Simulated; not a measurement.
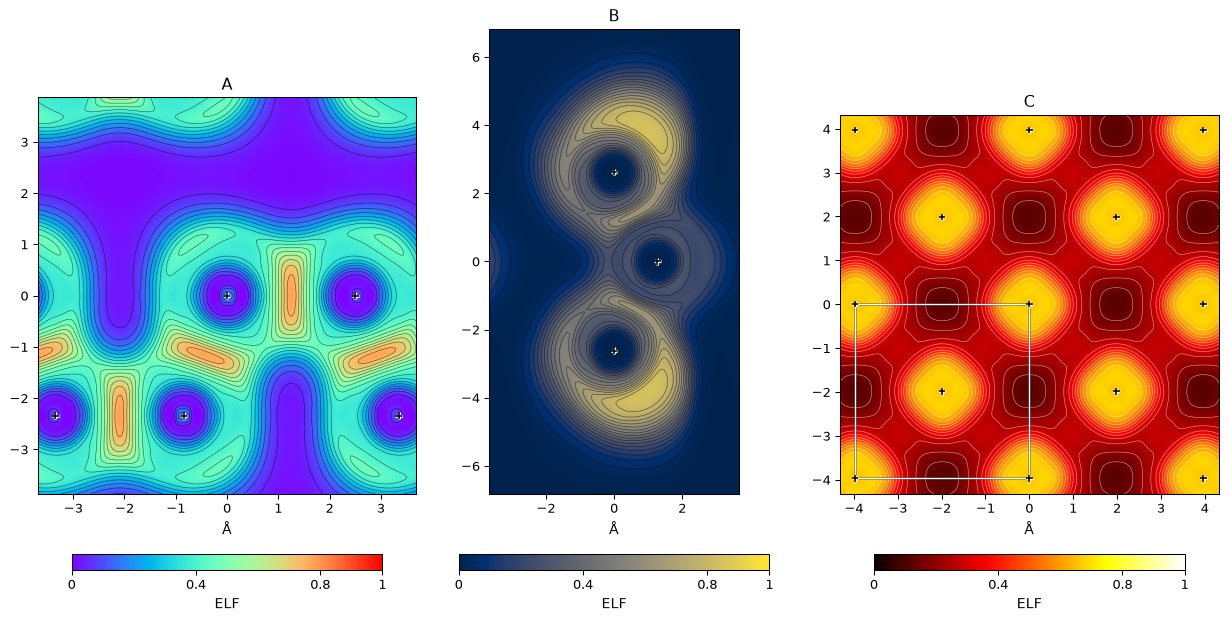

The electron localisation function of 3 systems, each on a plane through atoms (crosses mark nuclei in the plane).

These are results of DFT PBE, scalar-relativistic, plane waves, PAW, not measurements.

System 1: InSb (slab), the (100) plane of the calculation cell, a cut from vacuum to vacuum. 

```
CELL_PARAMETERS angstrom
4.69155 0.00000 0.00000
0.00000 6.63485 0.00000
0.00000 0.00000 19.69155
ATOMIC_POSITIONS crystal
In 0.50000 0.53796 0.40433
Sb 0.00000 0.75717 0.36716
In 0.00000 0.94894 0.49999
Sb 0.50000 0.21078 0.50001
In 0.50000 0.53797 0.59568
Sb 0.00000 0.75718 0.63284
```

System 2: Pt, the (100) plane of the conventional cell. Space group Fm-3m.

System 3: Ge, the (110) plane of the conventional cell. Space group P6₃/mmc; a cell that goes back to a database of computed crystals (as listed there, or changed since), not necessarily the ambient phase.

Which map belongs to which system?

Answer. Panel A is system 3, Ge: the plane holds Ge. Ge–Ge (2.49 Å): the ELF peaks at about 0.80 between the atoms. Panel B is system 1, InSb: the plane holds Sb and In. In–Sb (2.91 Å): the ELF is about 0.60 at the midpoint. Panel C is system 2, Pt: the plane holds Pt. Pt–Pt (2.81 Å): the ELF is about 0.30 at the midpoint (no shared electron pair shows on this line).

Wall-clock times: PBE cell relaxation (2 runs), 4.9 to 63 s each on 1 to 2 threads; PBE relaxation (6 atoms), 7.4 min on one thread. They ran on various AMD EPYC and Intel Xeon processors. This isn't a like-for-like benchmark. The hosts were shared, so the times are rough. The program was a development build.
